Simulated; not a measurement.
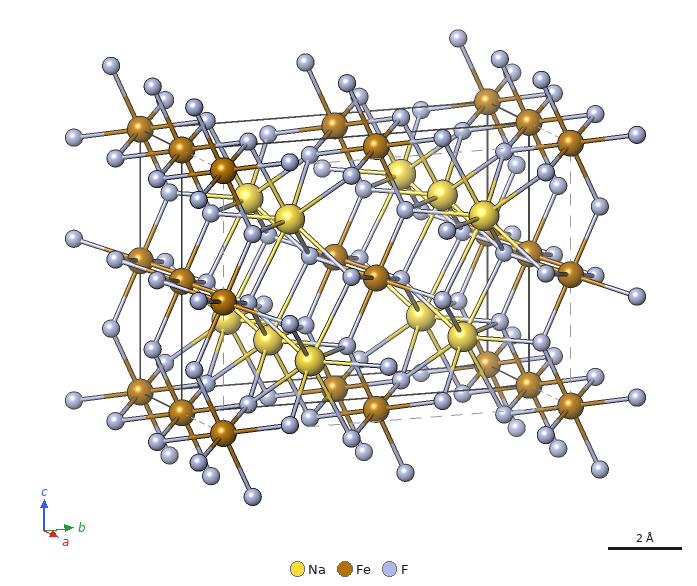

The image is a ball-and-stick drawing of a crystal, viewed slightly off an axis. The picture spans 2×1×1 cells, one conventional unit cell being drawn with solid lines. Some neighbours outside the box are added.

The box has a = 3.11 Å, b = 10.34 Å, c = 7.42 Å, α = 90.00°, β = 90.00°, γ = 90.00°.

Connected in the drawing: F–Fe up to 2.46 Å, F–Na up to 2.90 Å (cut-off distances).

The composition is NaFeF3.

**To which lattice type does it belong?**

Base-centred orthorhombic.

**Determine the space group.**

Cmcm (No. 63), with Na on 4c, Fe on 4a, F on 4c and F on 8f.

**Describe the connectivity.**

With all bonds counted the structure is a three-dimensional framework. Leaving out the bonds to Na, what remains is FeF3 layers parallel to (010).

Origin of the cell: a measured structure from the Crystallography Open Database. The picture shows the end point of a geometry optimisation with DFT PBE+D3(BJ), scalar-relativistic, plane waves, PAW.

Run time: the PBE+D3(BJ) cell relaxation behind this (10 atoms in its input) needed 7.7 min (wall time) on 2 threads of Arm Neoverse V1, with a peak memory of 1.1 GiB. The host was shared, so the time is rough. The program was a development build.
